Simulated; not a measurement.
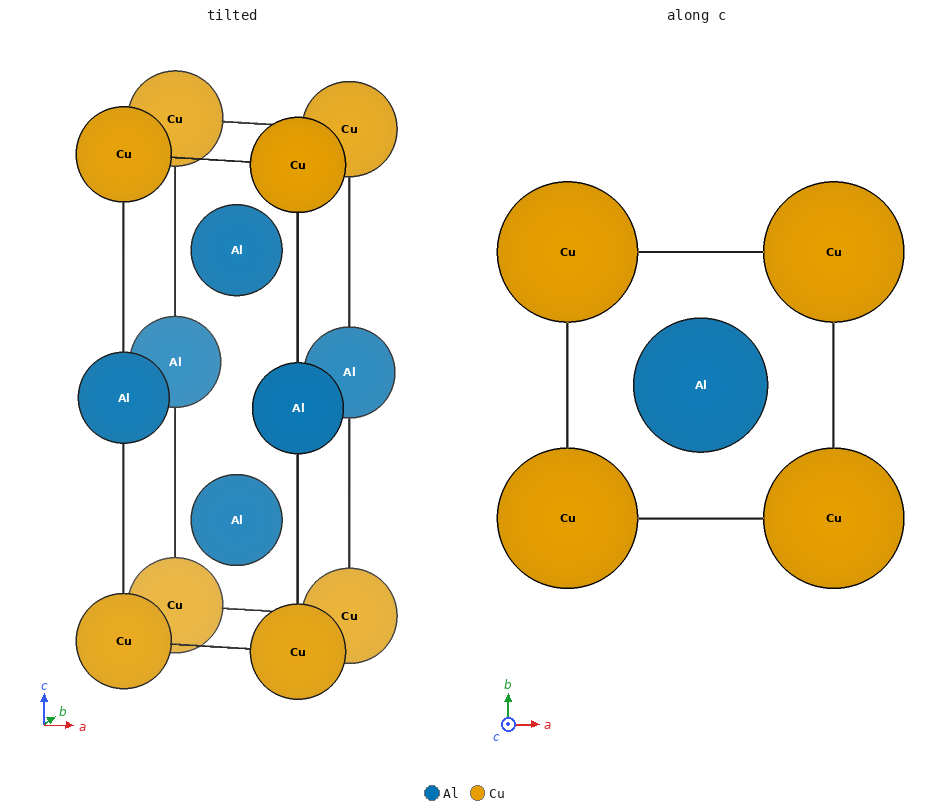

Shown here is a spheres-only view of the crystal, taken slightly off an axis and along the c axis. One conventional unit cell is framed, with atoms on its boundary repeated.

Al3Cu, space group P4/mmm (No. 123), a = 2.803 Å, b = 2.803 Å, c = 7.676 Å, α = 90.00°, β = 90.00°, γ = 90.00°. Its origin is a structure listed in the Materials Project. Earlier steps of the study may have refined or changed the cell and positions. A calculation with the program used it as input.

This one geometry was computed with an electronic-structure code (DFT, plane waves, PAW) at three levels of theory: PBEsol, r2SCAN and PBE.

**Which level gives the highest pressure at this volume, and what does that say about its equilibrium volume?**

Highest: PBE (0.0 GPa), which points to the largest equilibrium volume. Lowest, with the smallest volume: r2SCAN (-3.3 GPa). Levels within 0.5 GPa of each other can't be told apart.

**How does the band gap change with the level of theory?**

All levels give a metal.

**Collect the results in a table.**

| level | cutoff (eV) | k-mesh of the run's cell | gap (eV) | pressure (GPa) |
| --- | --- | --- | --- | --- |
| PBEsol | 420 | 16×16×6 | metal | -2.7 |
| r2SCAN | 500 | 16×16×6 | metal | -3.3 |
| PBE | 420 | 16×16×6 | metal | 0.0 |

Gaps are taken on the k-mesh, the band path or extra points of each run.

Wall time of the runs with 4 atoms in the input: PBE single point, 36 s on one thread of Intel Xeon 6975P-C (Granite Rapids); PBEsol single point, 92 s on one thread of Intel Xeon Platinum 8259CL (Skylake/Cascade Lake); r2SCAN single point, 2.4 min on one thread of Intel Xeon Platinum 8259CL (Skylake/Cascade Lake). The times give a sense of scale, and aren't a controlled comparison. The hosts were shared with other jobs. The program was a development build.
